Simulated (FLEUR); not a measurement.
# TiRh3: 5 runs along one coordinate

System: TiRh3 (4 atoms in the cell).
Method: Kohn-Sham DFT of a periodic cell, r2SCAN, all-electron, no spin polarisation (FLEUR MaX-R8.1 (later development tree)).

The 5 runs differ only in the geometry, by an even scaling of the cell at fixed fractional positions. The structure derives from an entry of the Crystallography Open Database.

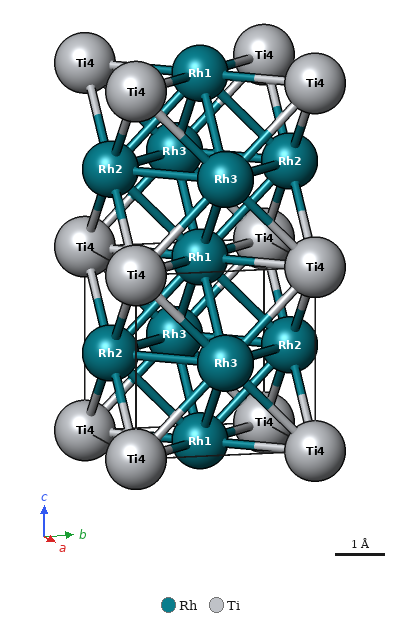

Figure 1. The structure of run 3 (ball-and-stick view of the cell of the calculation, repeated 1 × 1 × 2, seen slightly off an axis; atoms are numbered from 1 in the order of the input).

**Input of run 3**
```
<?xml version="1.0" encoding="UTF-8" standalone="no"?>
<fleurInput fleurInputVersion="0.39">
   <comment>
      TiRh3                                                                                               
   </comment>
   <calculationSetup>
      <cutoffs Kmax="4.28" Gmax="13.3" GmaxXC="13.3" numbands="0"/>
      <scfLoop itmax="80" minDistance="0.0001" maxIterBroyd="30" imix="Anderson" alpha="0.05" precondParam="0.0" spinf="2.0" sdNocoIR="T"/>
      <coreElectrons ctail="F" frcor="F" kcrel="0" coretail_lmax="0"/>
      <xcFunctional name="LibXC" relativisticCorrections="F">
         <LibXCName exchange="mgga_x_r2scan" correlation="mgga_c_r2scan"/>
         <AuxGGA exchange="117" correlation="130"/>
      </xcFunctional>
      <magnetism jspins="1"/>
      <soc l_soc="F" theta="0.0" phi="0.0" spav="F"/>
      <expertModes spex="0" secvar="F"/>
      <geometryOptimization l_f="F" forcealpha="1.0" forcemix="BFGS" epsdisp="0.00001" epsforce="0.00001"/>
      <ldaU l_linMix="F" mixParam="0.05" spinf="1.0"/>
   </calculationSetup>
   <cell>
      <bzIntegration valenceElectrons="63.0" mode="hist" fermiSmearingEnergy="0.00183747">
         <kPointListSelection listName="default-1"/>
         <!-- k-points included here -->
         <xi:include xmlns:xi="http://www.w3.org/2001/XInclude" href="kpts.xml"> </xi:include>
      </bzIntegration>
      <!-- symmetry operations included here -->
      <xi:include xmlns:xi="http://www.w3.org/2001/XInclude" href="sym.xml"> </xi:include>
      <bulkLattice scale="1.0000000000">
         <bravaisMatrix>
            <row-1>    7.2225332482211995     0.0000000000000000     0.0000000000000000</row-1>
            <row-2>    0.0000000000000000     7.2225332482211995     0.0000000000000000</row-2>
            <row-3>    0.0000000000000000     0.0000000000000000     7.2225332482211995</row-3>
         </bravaisMatrix>
      </bulkLattice>
   </cell>
   <atomSpecies>
      <species name="Rhodium (Rh)" element="Rh" atomicNumber="45">
         <mtSphere radius="2.29" gridPoints="783" logIncrement="0.016"/>
         <atomicCutoffs lmax="9" lnonsphr="9"/>
         <electronConfig flipSpins="F">
            <coreConfig>(1s1/2) (2s1/2) (2p1/2) (2p3/2) (3s1/2) (3p1/2) (3p3/2) (3d3/2) (3d5/2)</coreConfig>
            <valenceConfig>(4s1/2) (4p1/2) (4p3/2) (5s1/2) (4d3/2) (4d5/2)</valenceConfig>
            <stateOccupation state="(5s1/2)" spinUp="0.500000" spinDown="0.500000"/>
            <stateOccupation state="(4d3/2)" spinUp="1.600000" spinDown="1.600000"/>
            <stateOccupation state="(4d5/2)" spinUp="2.400000" spinDown="2.400000"/>
         </electronConfig>
         <energyParameters s="5" p="5" d="4" f="4"/>
         <lo type="SCLO" l="0" n="4" eDeriv="0"/>
         <lo type="SCLO" l="1" n="4" eDeriv="0"/>
         <lo type="SCLO" l="1" n="4" eDeriv="1"/>
         <lo type="SCLO" l="2" n="4" eDeriv="2"/>
         <lo type="SCLO" l="3" n="4" eDeriv="2"/>
      </species>
      <species name="Titanium (Ti)" element="Ti" atomicNumber="22">
         <mtSphere radius="2.29" gridPoints="783" logIncrement="0.015"/>
         <atomicCutoffs lmax="9" lnonsphr="9"/>
         <electronConfig flipSpins="F">
            <coreConfig>(1s1/2) (2s1/2) (2p1/2) (2p3/2)</coreConfig>
            <valenceConfig>(3s1/2) (3p1/2) (3p3/2) (4s1/2) (3d3/2) (3d5/2)</valenceConfig>
            <stateOccupation state="(3d3/2)" spinUp="0.400000" spinDown="0.400000"/>
            <stateOccupation state="(3d5/2)" spinUp="0.600000" spinDown="0.600000"/>
         </electronConfig>
         <energyParameters s="4" p="4" d="3" f="4"/>
         <lo type="SCLO" l="0" n="3" eDeriv="0"/>
         <lo type="SCLO" l="1" n="3" eDeriv="0"/>
         <lo type="SCLO" l="1" n="3" eDeriv="1"/>
         <lo type="SCLO" l="2" n="3" eDeriv="2"/>
         <lo type="SCLO" l="3" n="4" eDeriv="2"/>
      </species>
   </atomSpecies>
   <atomGroups>
      <atomGroup species="Rhodium (Rh)">
         <relPos label="                   1">1.000/2.000 1.000/2.000 .0000000000</relPos>
         <relPos label="                   2">1.000/2.000 .0000000000 1.000/2.000</relPos>
         <relPos label="                   3">.0000000000 1.000/2.000 1.000/2.000</relPos>
         <force calculate="T" relaxXYZ="TTT"/>
      </atomGroup>
      <atomGroup species="Titanium (Ti)">
         <relPos label="                   4">.0000000000 .0000000000 .0000000000</relPos>
         <force calculate="T" relaxXYZ="TTT"/>
      </atomGroup>
   </atomGroups>
   <output dos="F" band="F" slice="F">
      <checks vchk="F" cdinf="F"/>
      <bandDOS minEnergy="-.5*Htr" maxEnergy="0.5*Htr" sigma="0.015" storeEVData="T"/>
      <vacuumDOS vacdos="F" integ="F" star="F" nstars="0" locx1="0.0" locy1="0.0" locx2="0.0" locy2="0.0" nstm="0" tworkf="0.0"/>
      <unfoldingBand unfoldBand="F" supercellX="1" supercellY="1" supercellZ="1"/>
      <plotting iplot="0" polar="F">
         <plot TwoD="T" vec1="  1.0  0.0  0.0" vec2="  0.0  1.0  0.0" vec3="  0.0  0.0  1.0" zero="  0.0  0.0  0.0" file="plot"/>
      </plotting>
      <chargeDensitySlicing numkpt="0" minEigenval="0.0" maxEigenval="0.0" nnne="0" pallst="F"/>
      <specialOutput eonly="F"/>
      <moessbauerParams electricFieldGradient="T" isomerShift="T" coreHyperfine="T" valenceHyperfine="T"/>
      <magneticCircularDichroism mcd="F" energyLo="-10.0" energyUp="0.0"/>
   </output>
  <!-- We include the file relax.xml here to enable relaxations (see documentation) -->
  <xi:include xmlns:xi="http://www.w3.org/2001/XInclude" href="relax.xml"> <xi:fallback/> </xi:include>
</fleurInput>
```

Command:
```bash
inpgen -f crystal.txt -profile fastHighL; fleur_MPI
```

Lattice vectors (Å) and fractional positions of run 3:
```
   3.822000    0.000000    0.000000
   0.000000    3.822000    0.000000
   0.000000    0.000000    3.822000
Rh  0.500000  0.500000  0.000000
Rh  0.500000  0.000000  0.500000
Rh  0.000000  0.500000  0.500000
Ti  0.000000  0.000000  0.000000
```

Run 4 has the same physical settings and fractional positions; its lattice vectors (Å) are:
```
   3.872295    0.000000    0.000000
   0.000000    3.872295    0.000000
   0.000000    0.000000    3.872295
```

**Results, with one run withheld**

| run | volume per atom (Å³) | free energy per atom, from the lowest run given (meV) |
| --- | --- | --- |
| 1 | 13.120 | 43.91 |
| 2 | 13.399 | 18.67 |
| 3 | 13.958 | 0.00 |
| 4 | 14.516 | ? |
| 5 | 14.795 | 35.54 |

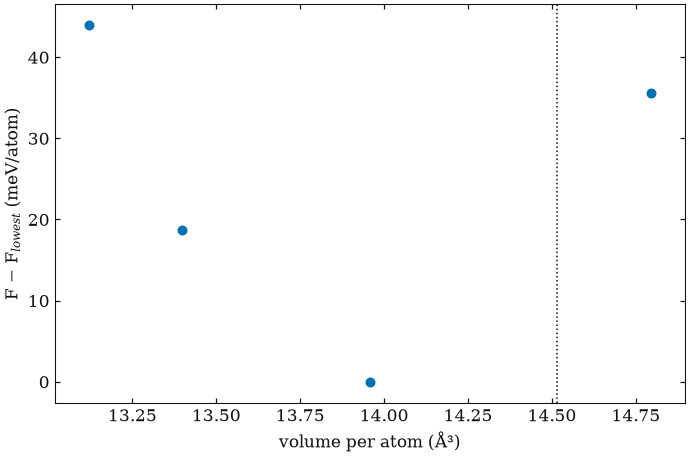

Figure 2. Free energy per atom of the runs given; the dotted line marks run 4.

Fit the runs given and predict run 4.

A quadratic polynomial in V^(−2/3) (the Birch–Murnaghan form), fitted to the 4 runs given, misses them by at most 0.14 meV per atom. With x = V^(−2/3) − 0.17386 Å⁻², it reads F = 1.4751 + 2274.7 x + 8.2874e+05 x² (meV per atom). At run 4 it gives 16.24 meV per atom, and the run itself gives 16.45. The fit has its minimum at 13.959 Å³ per atom, where V d²F/dV² gives 252 GPa: the bulk modulus at this level, since symmetry fixes the shape and the positions.

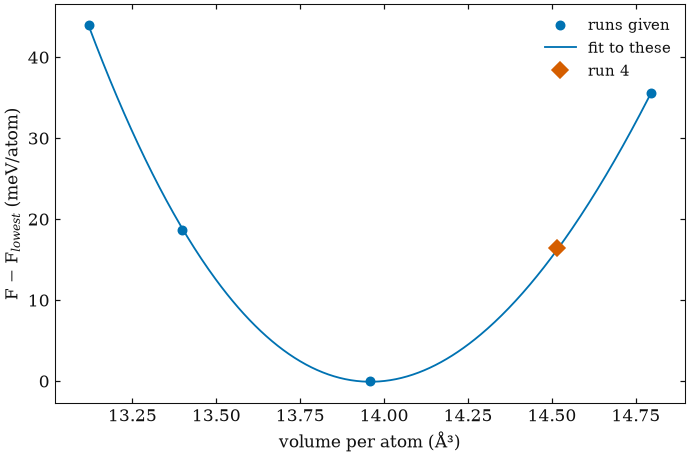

Figure 3. The fit and the withheld run.

**End of the output (run 4)**
```
[...]
The functional 'Perdew, Burke & Ernzerhof' is a correlation functional, it belongs to the 'GGA' family and is defined in the reference(s):
[1] J. P. Perdew, K. Burke, and M. Ernzerhof.,  Phys. Rev. Lett. 77, 3865 (1996)
[2] J. P. Perdew, K. Burke, and M. Ernzerhof.,  Phys. Rev. Lett. 78, 1396 (1997)
 Using same functional for VXC and EXC

 Iteration:    15   Distance:       0.00122291 me/bohr^3
The functional 'Hammer, Hansen, and Norskov' is an exchange functional, it belongs to the 'GGA' family and is defined in the reference(s):
[1] B. Hammer, L. B. Hansen, and J. K. Nørskov.,  Phys. Rev. B 59, 7413 (1999)
The functional 'Perdew, Burke & Ernzerhof' is a correlation functional, it belongs to the 'GGA' family and is defined in the reference(s):
[1] J. P. Perdew, K. Burke, and M. Ernzerhof.,  Phys. Rev. Lett. 77, 3865 (1996)
[2] J. P. Perdew, K. Burke, and M. Ernzerhof.,  Phys. Rev. Lett. 78, 1396 (1997)
 Using same functional for VXC and EXC

 Iteration:    16   Distance:       0.00036779 me/bohr^3
The functional 'Hammer, Hansen, and Norskov' is an exchange functional, it belongs to the 'GGA' family and is defined in the reference(s):
[1] B. Hammer, L. B. Hansen, and J. K. Nørskov.,  Phys. Rev. B 59, 7413 (1999)
The functional 'Perdew, Burke & Ernzerhof' is a correlation functional, it belongs to the 'GGA' family and is defined in the reference(s):
[1] J. P. Perdew, K. Burke, and M. Ernzerhof.,  Phys. Rev. Lett. 77, 3865 (1996)
[2] J. P. Perdew, K. Burke, and M. Ernzerhof.,  Phys. Rev. Lett. 78, 1396 (1997)
 Using same functional for VXC and EXC

 Iteration:    17   Distance:       0.00015391 me/bohr^3
The functional 'Hammer, Hansen, and Norskov' is an exchange functional, it belongs to the 'GGA' family and is defined in the reference(s):
[1] B. Hammer, L. B. Hansen, and J. K. Nørskov.,  Phys. Rev. B 59, 7413 (1999)
The functional 'Perdew, Burke & Ernzerhof' is a correlation functional, it belongs to the 'GGA' family and is defined in the reference(s):
[1] J. P. Perdew, K. Burke, and M. Ernzerhof.,  Phys. Rev. Lett. 77, 3865 (1996)
[2] J. P. Perdew, K. Burke, and M. Ernzerhof.,  Phys. Rev. Lett. 78, 1396 (1997)
 Using same functional for VXC and EXC

 Iteration:    18   Distance:       0.00004357 me/bohr^3

 ********************************************************************
 Run finished successfully
 Stop message:
   all done
 ********************************************************************
```

Time and hardware: 5 timed runs behind this (r2SCAN equation of state; inputs of 4 atoms) needed 78 to 87 s of wall time each (median 80 s), on one thread of Arm Neoverse V1. The hosts were shared with other jobs.
